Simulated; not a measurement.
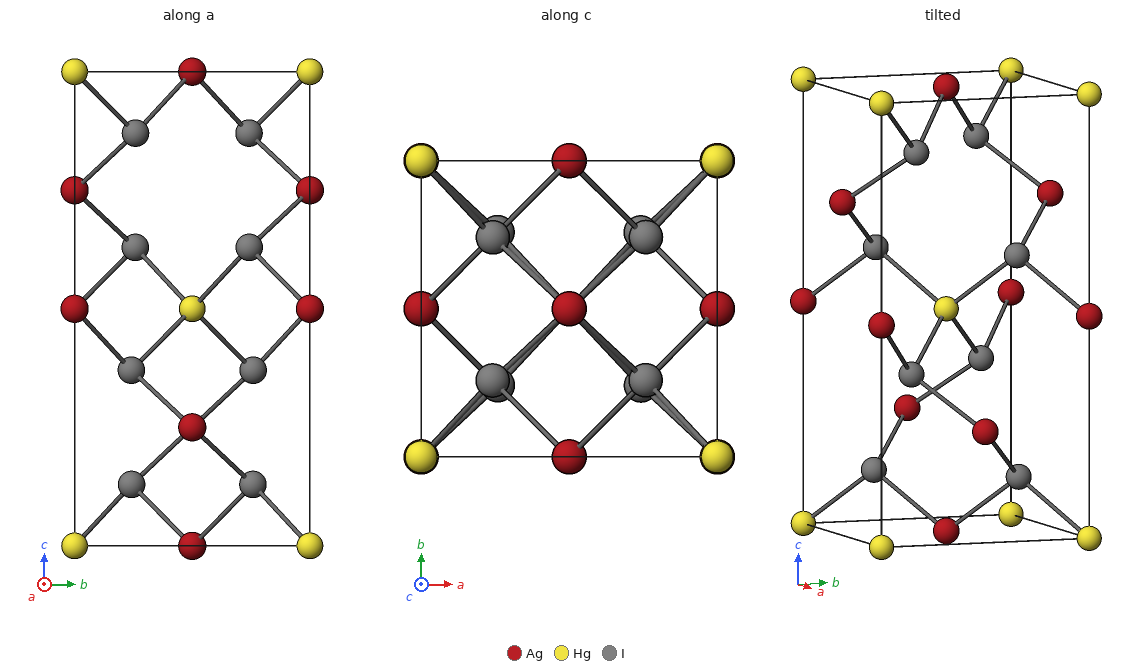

The structure above is drawn in ball-and-stick style and viewed along the a axis, along the c axis and slightly off an axis. Atoms at the boundary of the conventional unit cell (the box) are drawn once for each face, edge or corner they touch.

Counted as bonded: Ag–I up to 3.61 Å, Hg–I up to 3.52 Å (cut-off distances).

Question: Work out the formula from the picture.

Answer: Ag₂HgI₄. The cell holds 4 Ag, 2 Hg, 8 I, counting shared atoms by their share.

Question: What kind of lattice is this?

Answer: Body-centred tetragonal.

Question: Determine the space group.

Answer: I-4 (No. 82), with Ag on 2b, Ag on 2c, Hg on 2a and I on 8g.

Question: What are the neighbours of Hg?

Answer: Each Hg has four I in a tetrahedral arrangement.

Question: What are the neighbours of I?

Answer: Each I has two Ag and one Hg in a trigonal pyramidal arrangement.

Question: Describe the bonded network.

Answer: The bonds build a three-dimensional framework.

The initial geometry was a structure as deposited in the Crystallography Open Database. A relaxation with the program, DFT, PBE, plane waves, PAW gave the geometry drawn.

Cost: the PBE relaxation behind this (7 atoms in its input) took 2.2 min (wall time) on 2 threads of AMD EPYC 7R13 (Zen 3), with a peak memory of 1.1 GiB. The command was `dft run input.yaml --threads 2 --pin off --max-ram 18432MiB --backend cpu --events-out ev --progress --plain --runs-dir out`. The host was shared, and the program was a development build.
